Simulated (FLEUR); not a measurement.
# Tl: 7 runs along one coordinate

System: Tl (P6₃/mmc, 2 atoms in the cell).
Method: Kohn-Sham DFT of a periodic cell, PBE, all-electron, no spin polarisation (FLEUR MaX-R8.1 (later development tree)).

The 7 runs differ only in the geometry, by an even scaling of the cell at fixed fractional positions. The structure derives from an entry of the Crystallography Open Database.

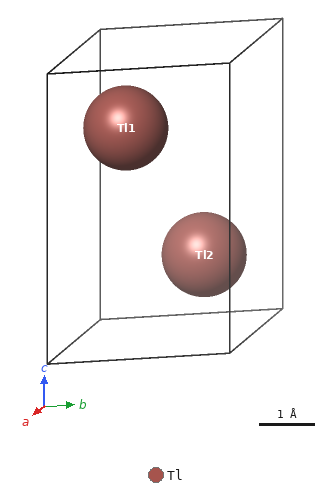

Figure 1. The structure of run 4 (spheres-only view of the cell of the calculation, seen slightly off an axis; atoms are numbered from 1 in the order of the input).

**Input of run 4**
```
<?xml version="1.0" encoding="UTF-8" standalone="no"?>
<fleurInput fleurInputVersion="0.39">
   <comment>
      Tl                                                                                                  
   </comment>
   <calculationSetup>
      <cutoffs Kmax="3.8" Gmax="11.8" GmaxXC="11.8" numbands="0"/>
      <scfLoop itmax="60" minDistance="0.00001" maxIterBroyd="15" imix="Anderson" alpha="0.05" precondParam="0.0" spinf="2.0" sdNocoIR="T"/>
      <coreElectrons ctail="T" frcor="F" kcrel="0" coretail_lmax="0"/>
      <xcFunctional name="pbe" relativisticCorrections="F"/>
      <magnetism jspins="1"/>
      <soc l_soc="F" theta="0.0" phi="0.0" spav="F"/>
      <expertModes spex="0" secvar="F"/>
      <geometryOptimization l_f="T" forcealpha="1.0" forcemix="BFGS" epsdisp="0.0005" epsforce="0.0002"/>
      <ldaU l_linMix="F" mixParam="0.05" spinf="1.0"/>
   </calculationSetup>
   <cell>
      <bzIntegration valenceElectrons="38.0" mode="hist" fermiSmearingEnergy="0.00183747">
         <kPointListSelection listName="default-1"/>
         <!-- k-points included here -->
         <xi:include xmlns:xi="http://www.w3.org/2001/XInclude" href="kpts.xml"> </xi:include>
      </bzIntegration>
      <!-- symmetry operations included here -->
      <xi:include xmlns:xi="http://www.w3.org/2001/XInclude" href="sym.xml"> </xi:include>
      <bulkLattice scale="1.0">
         <bravaisMatrix>
            <row-1>    6.5308934866175994     0.0000000000000000     0.0000000000000000</row-1>
            <row-2>   -3.2654467433087997     5.6559196688608129     0.0000000000000000</row-2>
            <row-3>    0.0000000000000000     0.0000000000000000    10.4407368384150008</row-3>
         </bravaisMatrix>
      </bulkLattice>
   </cell>
   <atomSpecies>
      <species name="Thallium (Tl)" element="Tl" atomicNumber="81">
         <mtSphere radius="2.66" gridPoints="879" logIncrement="0.015"/>
         <atomicCutoffs lmax="11" lnonsphr="8"/>
         <electronConfig flipSpins="F">
            <coreConfig>(1s1/2) (2s1/2) (2p1/2) (2p3/2) (3s1/2) (3p1/2) (3p3/2) (4s1/2) (3d3/2) (3d5/2) (4p1/2) (4p3/2) (4d3/2) (4d5/2) (4f5/2) (4f7/2) (5s1/2)</coreConfig>
            <valenceConfig>(5p1/2) (5p3/2) (6s1/2) (5d3/2) (5d5/2) (6p1/2) (6p3/2)</valenceConfig>
            <stateOccupation state="(6p1/2)" spinUp="0.166667" spinDown="0.166667"/>
            <stateOccupation state="(6p3/2)" spinUp="0.333333" spinDown="0.333333"/>
         </electronConfig>
         <energyParameters s="6" p="6" d="5" f="5"/>
         <lo type="SCLO" l="1" n="5" eDeriv="0"/>
         <lo type="SCLO" l="1" n="5" eDeriv="1"/>
         <lo type="SCLO" l="0" n="6" eDeriv="2"/>
         <lo type="SCLO" l="2" n="5" eDeriv="2"/>
         <lo type="SCLO" l="3" n="5" eDeriv="2"/>
      </species>
   </atomSpecies>
   <atomGroups>
      <atomGroup species="Thallium (Tl)">
         <relPos label="                   1">-1.000/3.000 1.000/3.000 -1.000/4.000</relPos>
         <relPos label="                   2">1.000/3.000 -1.000/3.000 1.000/4.000</relPos>
         <force calculate="T" relaxXYZ="TTT"/>
      </atomGroup>
   </atomGroups>
   <output dos="F" band="F" slice="F">
      <checks vchk="F" cdinf="F"/>
      <bandDOS minEnergy="-.5*Htr" maxEnergy="0.5*Htr" sigma="0.015" storeEVData="T"/>
      <vacuumDOS vacdos="F" integ="F" star="F" nstars="0" locx1="0.0" locy1="0.0" locx2="0.0" locy2="0.0" nstm="0" tworkf="0.0"/>
      <unfoldingBand unfoldBand="F" supercellX="1" supercellY="1" supercellZ="1"/>
      <plotting iplot="0" polar="F">
         <plot TwoD="T" vec1="  1.0  0.0  0.0" vec2="  0.0  1.0  0.0" vec3="  0.0  0.0  1.0" zero="  0.0  0.0  0.0" file="plot"/>
      </plotting>
      <chargeDensitySlicing numkpt="0" minEigenval="0.0" maxEigenval="0.0" nnne="0" pallst="F"/>
      <specialOutput eonly="F"/>
      <moessbauerParams electricFieldGradient="T" isomerShift="T" coreHyperfine="T" valenceHyperfine="T"/>
      <magneticCircularDichroism mcd="F" energyLo="-10.0" energyUp="0.0"/>
   </output>
  <!-- We include the file relax.xml here to enable relaxations (see documentation) -->
  <xi:include xmlns:xi="http://www.w3.org/2001/XInclude" href="relax.xml"> <xi:fallback/> </xi:include>
</fleurInput>
```

Command:
```bash
inpgen -f crystal.txt -profile fastHighL; fleur_MPI
```

Run 5 has the same physical settings and fractional positions; its lattice vectors (Å) are:
```
   3.478888    0.000000    0.000000
  -1.739444    3.012805    0.000000
   0.000000    0.000000    5.561590
```

**Results, with one run withheld**

```csv
run,volume per atom (Å³),"free energy per atom, from the lowest run given (meV)"
1,26.860,77.40
2,27.432,56.04
3,28.003,38.48
4,28.575,24.51
5,29.146,?
6,29.718,5.65
7,30.289,0.00
```

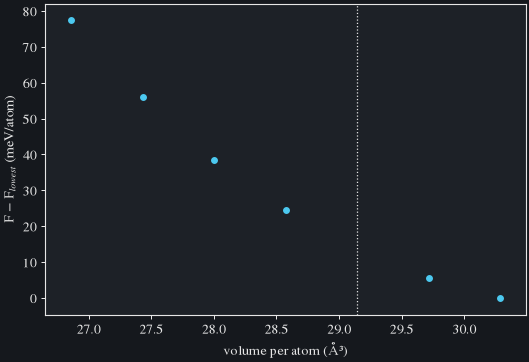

Figure 2. Free energy per atom of the runs given; the dotted line marks run 5.

What should run 5 give?

A cubic polynomial in V^(−2/3) (the Birch–Murnaghan form), fitted to the 6 runs given, misses them by at most 0.06 meV per atom. With x = V^(−2/3) − 0.10734 Å⁻², it reads F = 27.645 + 9124.3 x + 6.6893e+05 x² + 4.0088e+06 x³ (meV per atom). At run 5 it gives 13.69 meV per atom, and the run itself gives 13.72. The fit has no minimum inside this range.

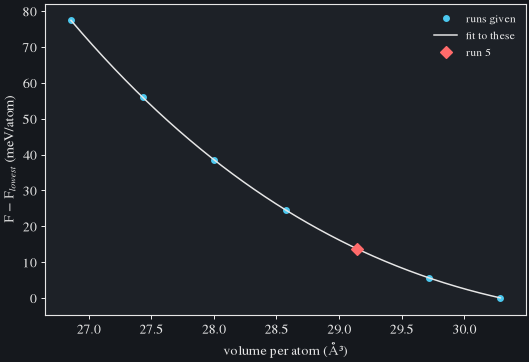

Figure 3. The fit and the withheld run.

**Output (run 5)**
```
Welcome to FLEUR        (www.flapw.de)
      MaX-Release 8.1          (www.max-centre.eu)

 ========== k-point set info ==========
 Selected k-point list: default-1
 k-point list type: mesh
 9 x 9 x 5
 Number of k points: 36

 ------------Calculation Setup---------------------------
 Number of MPI-tasks      :            1
 Number of PE/node        :            1
 Number of OMP-threads    :            1
 Most efficient MPI parallelization for:
           1           2           3           4           6           9          12          18          36
 Additional eigenvalue parallelization possible
 Number of basis functions:          446
 Approximate size of matrices (H+S) per k-point:         0.003 GB
 --------------------------------------------------------

 Iteration:     1   Distance:      10.13849440 me/bohr^3

 Iteration:     2   Distance:       9.51955710 me/bohr^3

 Iteration:     3   Distance:       3.40810383 me/bohr^3

 Iteration:     4   Distance:       0.28964432 me/bohr^3

 Iteration:     5   Distance:       0.30556642 me/bohr^3

 Iteration:     6   Distance:       0.05053400 me/bohr^3

 Iteration:     7   Distance:       0.00643032 me/bohr^3

 Iteration:     8   Distance:       0.00331080 me/bohr^3

 Iteration:     9   Distance:       0.00043738 me/bohr^3

 Iteration:    10   Distance:       0.00012163 me/bohr^3

 Iteration:    11   Distance:       0.00004394 me/bohr^3

 Iteration:    12   Distance:       0.00000300 me/bohr^3

 ********************************************************************
 Run finished successfully
 Stop message:
   all done
 ********************************************************************
```

Notes: Spin–orbit coupling is left out, which matters for Tl.

Wall times with 2 atoms in the input: PBE equation of state (6 runs), 27 to 31 s each; PBE single point, 50 s. They ran on one thread of Arm Neoverse V1. This isn't a like-for-like benchmark. The hosts were shared with other jobs.
